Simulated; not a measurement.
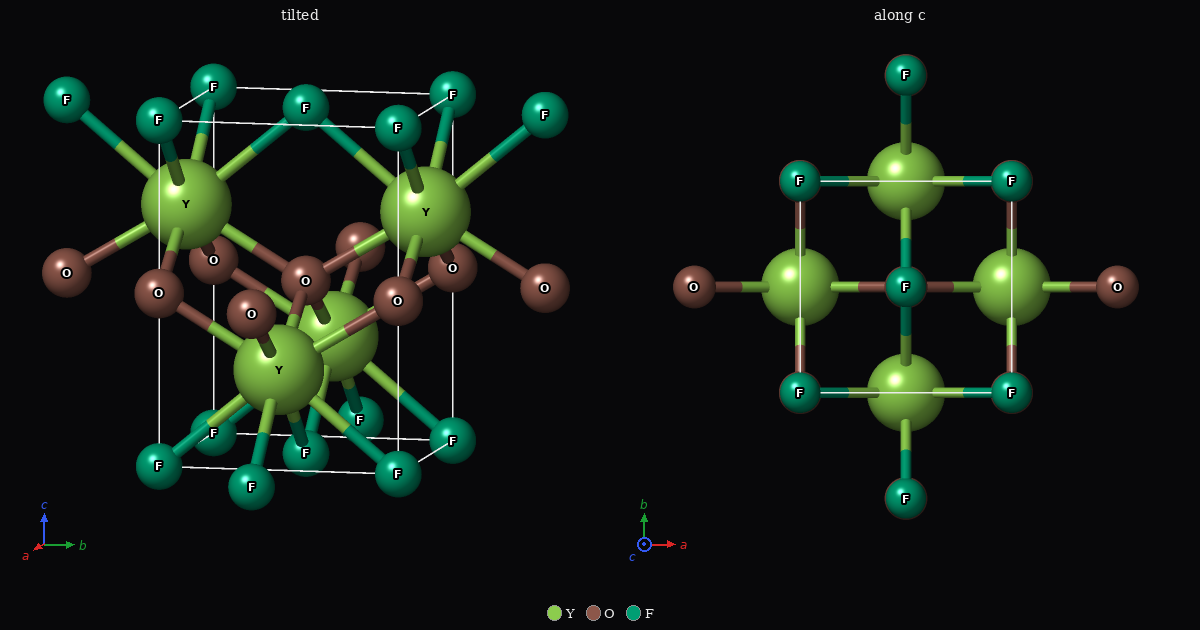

Ball-and-stick drawing of the structure, looking slightly off an axis and along the c axis. One conventional unit cell is outlined, and atoms on its boundary appear in each equivalent place. Some atoms of the next cells are drawn as well.

YOF, space group P4/nmm (No. 129), a = 3.86 Å, b = 3.86 Å, c = 5.50 Å, α = 90.00°, β = 90.00°, γ = 90.00°.

Computed with an electronic-structure code, DFT PBE, spin-orbit coupling, plane waves, PAW. Settings: an energy cutoff of 420 eV, a 6×6×4 grid in reciprocal space, Gaussian smearing of 0.02 eV, no moments seeded, so the run stays non-magnetic, spinor wavefunctions.

### Does it come out as a metal, or with a gap?

An insulator at this level, with a gap of 5.05 eV, indirect; the smallest direct gap is 5.26 eV.

The structure was taken from a structure listed in the Materials Project. Earlier steps of the study may have refined or changed the cell and positions. An electronic-structure calculation with the program was run on it.

Time and hardware: the run behind this (6 atoms in its input, 2 SCF iterations) took 79 s of wall time on one thread of Intel Xeon 6975P-C (Granite Rapids), with a peak memory of 0.59 GiB. The host was shared with other jobs. The program was a development build.
